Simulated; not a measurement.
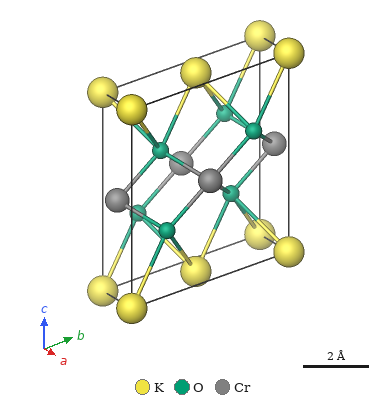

The crystal in a ball-and-stick representation, seen slightly off an axis. Atoms at the boundary of the cell (the run's own, in a reduced setting) (the box) are drawn once for each face, edge or corner they touch.

```cif
data_structure
_symmetry_space_group_name_H-M 'P 1'
_symmetry_Int_Tables_number 1
_cell_length_a 3.0695
_cell_length_b 5.3165
_cell_length_c 6.2692
_cell_angle_alpha 73.580
_cell_angle_beta 90.000
_cell_angle_gamma 90.000
_cell_volume 98.13
loop_
_atom_site_label
_atom_site_type_symbol
_atom_site_fract_x
_atom_site_fract_y
_atom_site_fract_z
_atom_site_occupancy
K1 K 0.00000 0.00000 0.00000 1
K2 K 0.50000 0.50000 0.00000 1
O1 O 0.00000 0.77590 0.67230 1
O2 O 0.50000 0.27590 0.67230 1
O3 O 0.50000 0.72410 0.32770 1
O4 O 0.00000 0.22410 0.32770 1
Cr1 Cr 0.50000 0.00000 0.50000 1
Cr2 Cr 0.00000 0.50000 0.50000 1
```

Method used: unnamed code, DFT, PAW plane waves, r2SCAN. It ran with wavefunction cutoff 500 eV, k-points about 0.34 Å⁻¹ apart, Fermi-Dirac smearing of 0.1 eV, collinear spins.

> What moments result, and how are they ordered?

In the lowest state found: antiferromagnetic (within this cell). Site moments: 1 Cr +2.5 μB and 1 Cr −2.5 μB. The net spin moment of the whole cell is 0.0 μB.

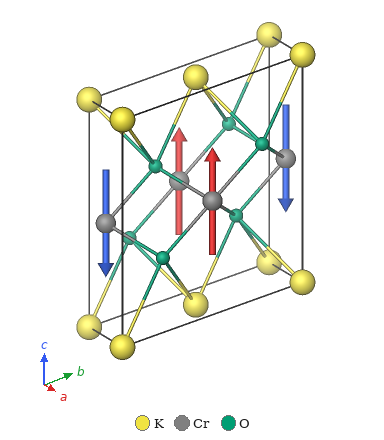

Arrows are the site magnetic moments above 0.25 μB (those induced on non-metal atoms are left out); longer means larger, and red and blue are up and down (without spin-orbit coupling the axis itself is arbitrary).

Provenance: a structure as deposited in the Crystallography Open Database, scaled to 102.5 % of the listed volume; not relaxed. A calculation with the program used it as input.

Run time: the run behind this (8 atoms in its input) took 3.5 min (wall time) on one thread (processor not recorded). Command: `dft run input.yaml --threads 1 --pin off --max-ram 2560MiB --backend cpu --events-out ev --progress --plain --runs-dir out`. The program was a development build.
